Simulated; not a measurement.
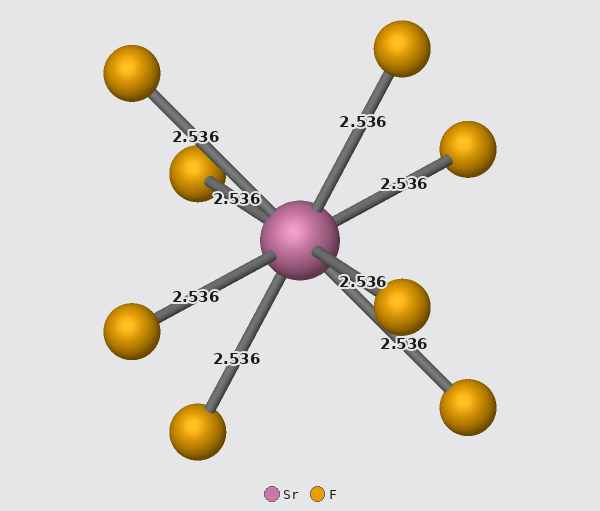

The surroundings of site Sr1 (at 0.000, 0.000, 0.000) in SrF2 in space group Fm-3m, with bond lengths in Å.

Source of the atomic positions: coordinates from a relaxation with DFT PBE, scalar-relativistic, plane waves, PAW.

```
CELL_PARAMETERS angstrom
5.85656 0.00000 0.00000
0.00000 5.85656 0.00000
0.00000 0.00000 5.85656
ATOMIC_POSITIONS crystal
Sr 0.00000 0.00000 0.00000
F 0.25000 0.75000 0.75000
F 0.25000 0.25000 0.75000
Sr 0.00000 0.50000 0.50000
F 0.25000 0.25000 0.25000
F 0.25000 0.75000 0.25000
Sr 0.50000 0.00000 0.50000
F 0.75000 0.75000 0.25000
F 0.75000 0.25000 0.25000
Sr 0.50000 0.50000 0.00000
F 0.75000 0.25000 0.75000
F 0.75000 0.75000 0.75000
```

Bond valence s = exp((R0 − d)/b), R0 fitted to published crystal structures with b = 0.37 Å; R0 in Å: Sr2+–F 2.011.

> Calculate the bond-valence sum of Sr1 from the bonds drawn.

8 × 0.242 = 1.94 v.u., against a formal valence of 2: a close match.

> And over the whole structure?

```
site              x, y, z  formal valence  bond-valence sum  difference
 Sr1  0.000, 0.000, 0.000              +2              1.95       -0.05
  F1  0.250, 0.750, 0.750              −1              0.97       -0.03
```

These sums include all anions within 5 Å. The global instability index (root mean square of the differences over all atoms) is 0.04 v.u.: little strain. Cells relaxed with PBE tend to have slightly long bonds, which would lower such sums; a cell held at other lengths needn't follow.

A run of the PBE cell relaxation behind this (3 atoms in its input) took 2.9 s of wall time on 2 threads of Intel Xeon 6975P-C (Granite Rapids), with a peak memory of 0.36 GiB. Launch command: `dft run input.yaml --threads 2 --pin off --max-ram 6144MiB --backend cpu --events-out ev --progress --plain --runs-dir out`. The host was shared, and the program was a development build.
